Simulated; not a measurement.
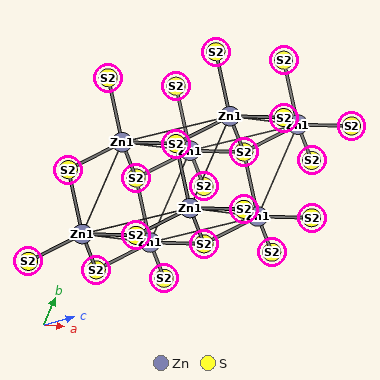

The system is ZnS (F-43m, No. 216; 2 atoms in the cell); the picture shows the reference structure. Atom S2 is moved over a plane while all other atoms and the cell stay fixed (its periodic images move with it) (x, y and z along the cube axes). First axis: shift of S2 along the Cartesian direction [1 1 0]. Second axis: shift of S2 along z. Grid: 5 × 5 points; 13 points were computed and 12 follow by symmetry. Points are written as (first, second). Energies: eV per cell, counted from the lowest grid point. All numbers below come from DFT PBE, scalar-relativistic, plane waves, PAW. Settings: cutoff 420 eV, k-mesh 8×8×8, gaussian smearing 0.05 eV, no spin polarisation.

Its coordinates:

```
CELL_PARAMETERS angstrom
0.00000 2.72156 2.72156
2.72156 0.00000 2.72156
2.72156 2.72156 0.00000
ATOMIC_POSITIONS crystal
Zn 0.00000 0.00000 0.00000
S 0.75000 0.75000 0.75000
```

Range: shift of S2 along the Cartesian direction [1 1 0] from −0.6 to 0.6 Å; shift of S2 along z from −0.6 to 0.6 Å.

What landscape does the calculation give?

Answer. The lowest grid point is at (0.0 Å, 0.0 Å). No other kind of well shows on this grid. The highest grid point, (−0.6 Å, 0.6 Å), lies 7.91 eV above the lowest. Near the minimum the well is nearly round, with a curvature of about 5.2 eV/Å².

| second ↓, first → | −0.6 | −0.3 | 0.0 | 0.3 | 0.6 |
| --- | --- | --- | --- | --- | --- |
| 0.6 | 7.91 | 2.23 | 0.86 | 2.23 | 7.91 |
| 0.3 | 3.56 | 0.92 | 0.23 | 0.92 | 3.56 |
| 0.0 | 1.25 | 0.26 | 0.00 | 0.26 | 1.25 |
| −0.3 | 0.47 | 0.27 | 0.23 | 0.27 | 0.47 |
| −0.6 | 0.58 | 0.77 | 0.86 | 0.77 | 0.58 |

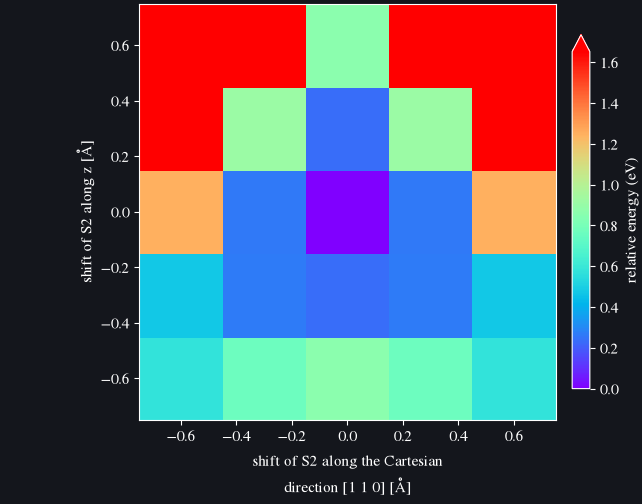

In the figure: one coloured cell a grid point, one colour for all values above the top of the scale.
